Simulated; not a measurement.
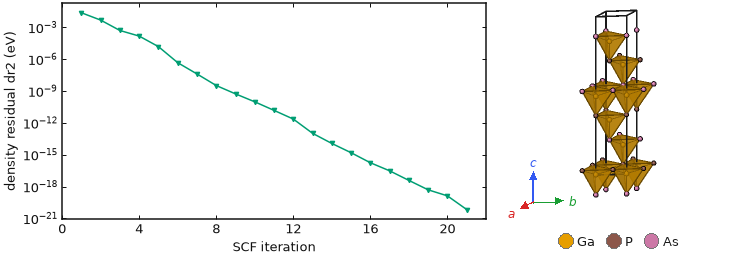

Beside the plot: the structure in its conventional cell.

The plot shows the SCF iterations of a calculation: density residual dr2. The starting density is a sum of atomic densities corrected by a trained network.

Ga$_{2}$AsP (4 atoms in the cell), run with an electronic-structure code.

```
crystal:
  lattice:
    - [1.9334085811, 1.1162539647, 6.6294296226]
    - [-1.9334085811, 1.1162539647, 6.6294296226]
    - [0.0, -2.2325079295, 6.6294296225]
  atoms:
    - { symbol: Ga, position: [0.9975557, 0.9975557, 0.9975557] }
    - { symbol: Ga, position: [0.50249104, 0.50249104, 0.50249104] }
    - { symbol: P, position: [0.62501978, 0.62501978, 0.62501978] }
    - { symbol: As, position: [0.12493347, 0.12493347, 0.12493347] }
basis:
  ecutwfc: 420
kpoints:
  mp_grid: { grid: [12, 12, 12] }
hamiltonian:
  xc: pbesol
scf:
  occupations: { method: gaussian, width: 0.05 }
  convergence: { dr2_threshold: 1.0e-20 }
  max_iter: 50
output:
  forces: true
  eigenvalues: true
  stress: true
```

Command:
```bash
dft run input.yaml --threads 1 --pin off --max-ram 2560MiB --backend cpu --events-out ev --progress --plain --runs-dir out
```

Was self-consistency reached?

It converged, after 21 iterations. The residual falls at every step. From the first spectrum the program read the system as an insulator and chose the Resta preconditioner.

Is anything amiss with this input?

The input holds an odd setting (a threshold meant to be out of reach), but it does no harm here: the energy lies within 1 meV per atom of a run with usual settings.

Of two timed runs behind this (inputs of 4 atoms), the shorter took 38 s of wall time and the longer 72 s, on one thread of Intel Xeon at 2.7 GHz. Of these: PBEsol single point, 38 s. The hosts were shared, so the times are rough. The program was a development build.
